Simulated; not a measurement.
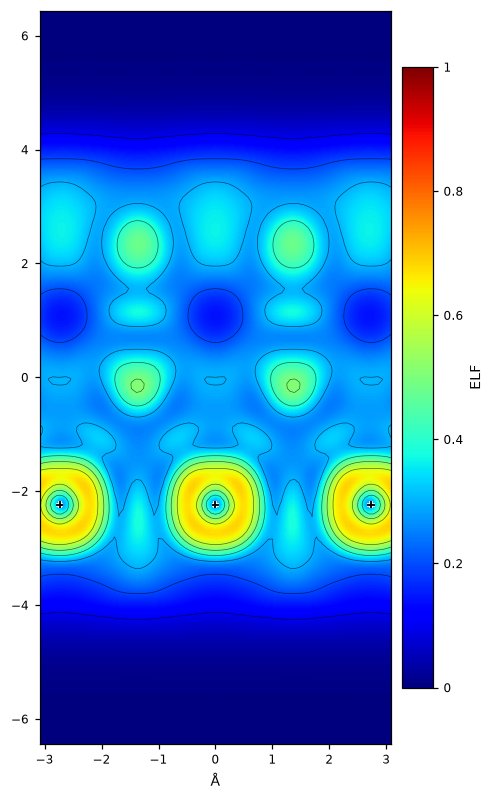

The ELF on a plane through atoms (crosses mark nuclei in the plane).

The calculation used an electronic-structure code, DFT PBE, scalar-relativistic, plane waves, PAW.

Candidates:
A. Ir (slab), a = 2.74 Å, b = 2.74 Å, c = 19.47 Å, α = 90.00°, β = 90.00°, γ = 120.00°. Not relaxed (largest force 0.7 eV/Å); computed without spin polarisation.
B. CoGe, a = 4.64 Å, b = 4.64 Å, c = 4.64 Å, α = 90.00°, β = 90.00°, γ = 90.00°. Space group P2₁3; a cell that goes back to a database of computed crystals (as listed there, or changed since), not necessarily the ambient phase; computed without spin polarisation.

Question: Which candidate gave the map?

Answer: Candidate A: Ir on the (100) plane of the calculation cell, a cut from vacuum to vacuum, which holds Ir. Ir–Ir (2.74 Å): the ELF is about 0.35 at the midpoint.

Wall time of the runs: PBE single point (3 atoms), 9.8 s on one thread; PBE cell relaxation (8 atoms), 1.8 min on 2 threads. They ran on Arm Neoverse V2. Each time covers all that its run computed. The hosts were shared with other jobs. The program was a development build.
